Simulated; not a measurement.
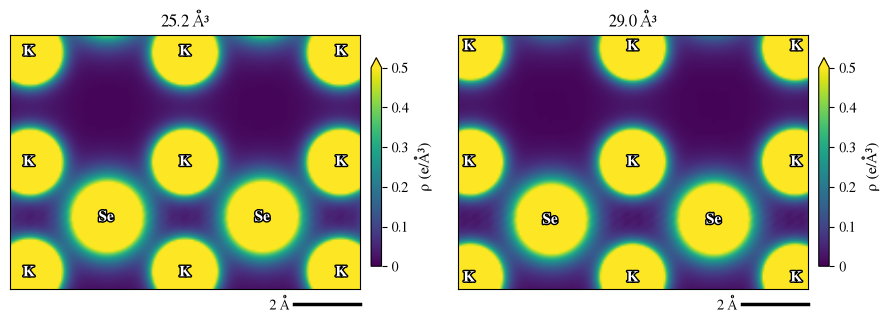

K2Se. The valence pseudo-density of cells scaled evenly to different volumes (given per atom above each panel), on the (101̄) plane of each (indices in the axes of the cell below), at one length scale and on one colour scale.

Computed with DFT, PBEsol, PAW with the program's default frozen-core files, scalar-relativistic; relaxation of cell and atoms.

The density is the valence pseudo-density of a PAW calculation; it isn't the true density close to the nuclei.

The largest cell:

```
CELL_PARAMETERS angstrom
0.00000 3.51598 3.51598
3.51598 0.00000 3.51598
3.51598 3.51598 0.00000
ATOMIC_POSITIONS crystal
K 0.25000 0.25000 0.25000
K 0.75000 0.75000 0.75000
Se 0.00000 0.00000 0.00000
```

| volume (Å³/atom) | K–Se contact in the plane (Å) | ρ at its midpoint (e/Å³) | pressure (GPa) | gap on the mesh (eV) | 
| --- | --- | --- | --- | --- |
| 25.23 | 2.908 | 0.199 | 15.0 | 2.88 | 
| 27.29 | 2.985 | ? | ? | ? | 
| 28.98 | 3.045 | 0.159 | 7.0 | 2.61 | 

> What values belong in the row with question marks?

Over the known rows ln ρ falls by 1.64 per Å of K–Se distance (the line through the two), which gives 0.175 e/Å³ at 2.985 Å; the calculation gives 0.175 e/Å³. For the pressure, a straight line in volume between the neighbouring rows gives 10.6 GPa; the calculation gives 10.0, lower because pressure rises ever faster on compression. For the gap on the mesh, a straight line in volume between the neighbouring rows gives 2.73 eV; the calculation gives 2.73.

Run times: 3 timed runs behind this (PBEsol relaxation; inputs of 3 atoms) took 5.4 to 6.2 s of wall time each, on one thread of Intel Xeon 6975P-C (Granite Rapids). Launch command: `dft run input.yaml --threads 1 --pin off --max-ram 3072MiB --backend cpu --events-out ev --progress --plain --runs-dir out`. The hosts were shared, and the program was a development build.
